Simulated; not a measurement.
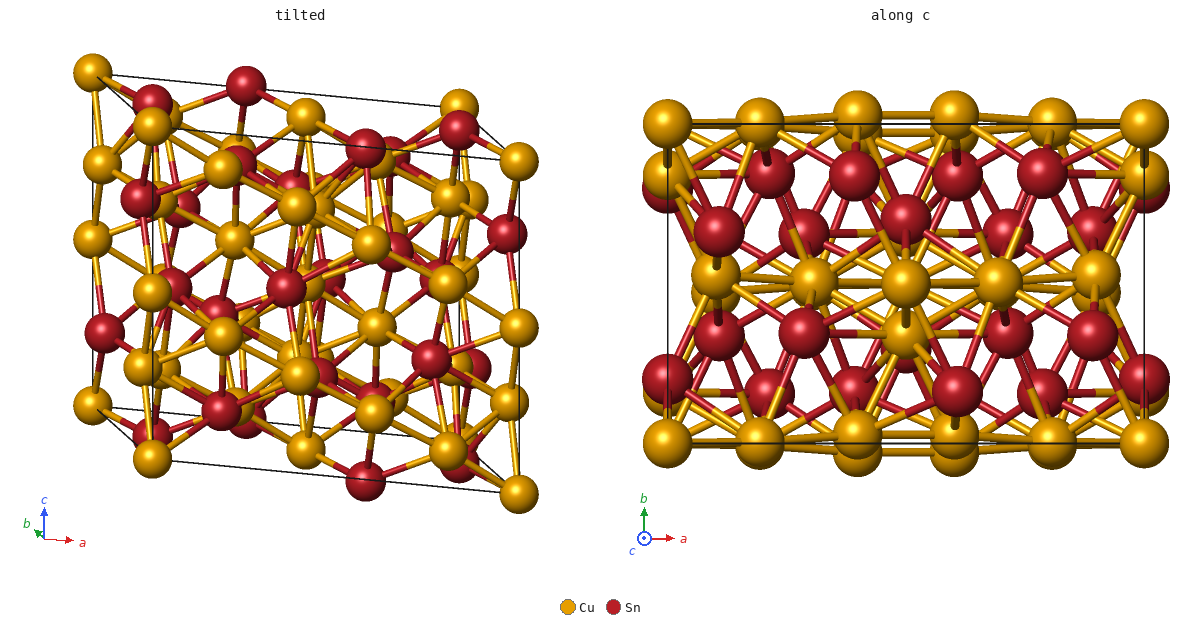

The figure gives a ball-and-stick picture of the atoms, viewed slightly off an axis and along the c axis. Atoms at the boundary of the conventional unit cell (the box) are drawn once for each face, edge or corner they touch.

A stick is drawn for Cu–Cu up to 2.81 Å, Cu–Sn up to 2.99 Å (cut-off distances).

The composition is Cu₆Sn₅.

What is Sn bonded to?

Each Sn has seven Cu.

Describe the bonded network.

The bonds build a three-dimensional framework.

The cell started as a structure as deposited in the Crystallography Open Database. The geometry was optimised with DFT PBEsol, scalar-relativistic, plane waves, PAW.

Time and hardware: the PBEsol cell relaxation behind this took 9 min of wall time on 4 threads of Intel Xeon Platinum 8259CL (Skylake/Cascade Lake). Shared host; development build.
